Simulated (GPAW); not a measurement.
The cell below is HfRu in space group Pm-3m. Origin of the cell: an entry of the Crystallography Open Database, as set up for an electronic-structure calculation.

```
Hf Ru
1.0
     3.23300    0.00000    0.00000
     0.00000    3.23300    0.00000
     0.00000    0.00000    3.23300
Hf Ru
1 1
Direct
  0.00000 0.00000 0.00000
  0.50000 0.50000 0.50000
```

The atoms' radii are metallic radii: Hf 1.59 Å, Ru 1.34 Å.

Find the largest hole by geometry, and further ones that a grid search gives (radius above 0.15 Å; smaller ones may be missed, and maxima closer than 0.25 Å are merged).

```tsv
hole	site	x, y, z	radius (Å)	nearest atoms	shape
V1	12h	0.000, 0.663, 0.500	0.36	2 Hf + 2 Ru	distorted tetrahedral
```

Nearest atoms are those whose sphere lies within 0.15 Å of the hole's sphere; in brackets, those within 0.5 Å. The largest sphere that fits anywhere has a diameter of 0.72 Å; the largest that can travel through the crystal, about 0.4 Å.

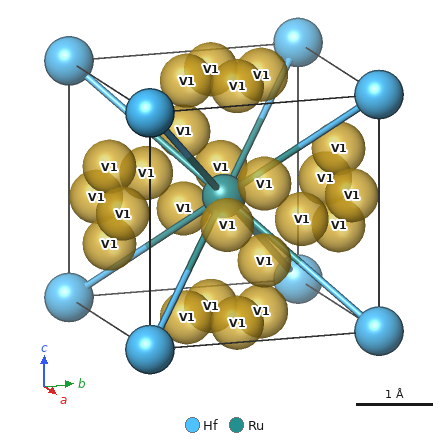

Translucent spheres (V1) fill the 1 hole listed first by a grid search for holes with a radius above 0.15 Å (the largest is sure; smaller ones may be missed, and maxima closer than 0.25 Å are merged) at their true size; atoms are drawn smaller than their model radii. View slightly off an axis.

Cost: the PBE single point behind this (2 atoms in its input) needed 21 s on one thread of Arm Neoverse V1. The host was shared, so the time is rough.
